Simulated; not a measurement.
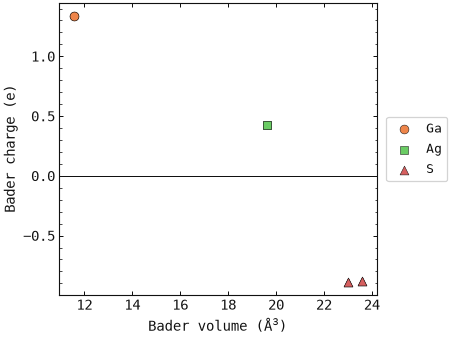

Bader charges of the atoms (positive: electrons lost), against the volumes of their basins.

System: GaAgS₂, space group Cc, 8 atoms in the cell.

```cif
data_structure
_symmetry_space_group_name_H-M 'Cc'
_symmetry_Int_Tables_number 9
_cell_length_a 8.0092
_cell_length_b 7.9923
_cell_length_c 6.2041
_cell_angle_alpha 90.000
_cell_angle_beta 128.420
_cell_angle_gamma 90.000
_cell_volume 311.15
loop_
_atom_site_label
_atom_site_type_symbol
_atom_site_symmetry_multiplicity
_atom_site_Wyckoff_symbol
_atom_site_fract_x
_atom_site_fract_y
_atom_site_fract_z
_atom_site_occupancy
S1 S 4 a 0.66100 0.65900 0.77300 1
Ga1 Ga 4 a 0.00400 0.62130 0.98900 1
S2 S 4 a 0.10700 0.61800 0.71300 1
Ag1 Ag 4 a 0.00000 0.09470 0.00000 1
```

Level of theory: DFT with r2SCAN, PAW plane waves, no spin polarisation, 5×5×5 k mesh, Gaussian smearing of 0.032 eV.

Question: What are the charges by element?

Answer: The Bader charges are Ga +1.34 e, Ag +0.43 e and S −0.88 e. Summed over the cell, Ga gives up most (2.7 e) and S takes most (3.5 e).

Question: Which atoms take the most room?

Answer: S has the largest basins, 23.3 Å³ on average, and Ga the smallest, 11.6 Å³.

The atoms aren't at rest in this cell (largest force 0.9 eV/Å), so the relaxed material can differ. The cell is at 8 GPa in this functional.

Run time: the run behind this (8 atoms in its input) took 2 min on one thread (processor not recorded). The program was a development build.
